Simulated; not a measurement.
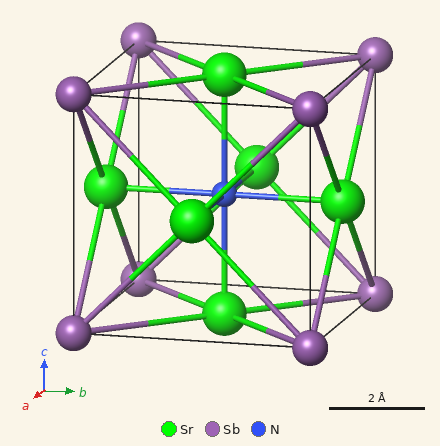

Ball-and-stick representation of a periodic structure, projected slightly off an axis. The conventional unit cell is drawn as a box.

Sr$_{3}$SbN, cubic antiperovskite, space group Pm-3m (No. 221), a = 5.207 Å, b = 5.207 Å, c = 5.207 Å, α = 90.00°, β = 90.00°, γ = 90.00°. The initial geometry was a structure listed in the Materials Project. Earlier steps of the study may have refined or changed the cell and positions. It was run through an electronic-structure code as a DFT input.

This one geometry was computed with an electronic-structure code (DFT, plane waves, PAW) at four levels of theory: r2SCAN, PBEsol, PBE and PBE with spin-orbit coupling.

### Which level gives the highest pressure at this volume, and what does that say about its equilibrium volume?

Highest: PBE (0.0 GPa) and PBE with spin-orbit coupling (0.0 GPa), which points to the largest equilibrium volume. Lowest, with the smallest volume: PBEsol (-2.0 GPa). Levels within 0.5 GPa of each other can't be told apart.

### How does the band gap change with the level of theory?

PBE with spin-orbit coupling: a gap of 0.24 eV, direct; PBEsol: a gap of 0.27 eV, direct; PBE: a gap of 0.29 eV, direct; r2SCAN: a gap of 0.60 eV, direct.

### Collect the results in a table.

| level | cutoff (eV) | k-mesh of the run's cell | gap (eV) | pressure (GPa) |
| --- | --- | --- | --- | --- |
| r2SCAN | 500 | 8×8×8 | 0.60 | -0.6 |
| PBEsol | 420 | 8×8×8 | 0.27 | -2.0 |
| PBE | 420 | 8×8×8 | 0.29 | 0.0 |
| PBE with spin-orbit coupling | 420 | 8×8×8 | 0.24 | 0.0 |

Gaps are taken on the k-mesh or band path of each run.

Wall time of the runs with 5 atoms in the input: PBEsol single point, 55 s; PBE single point, 61 s; r2SCAN single point, 92 s; PBE single point with spin-orbit coupling, 2.3 min. They ran on one thread of Arm Neoverse V2. Launch command: `dft run input.yaml --threads 1 --pin off --max-ram 2560MiB --backend cpu --events-out ev --progress --plain --runs-dir out`. The times give a sense of scale, and aren't a controlled comparison. The hosts were shared with other jobs. The program was a development build.
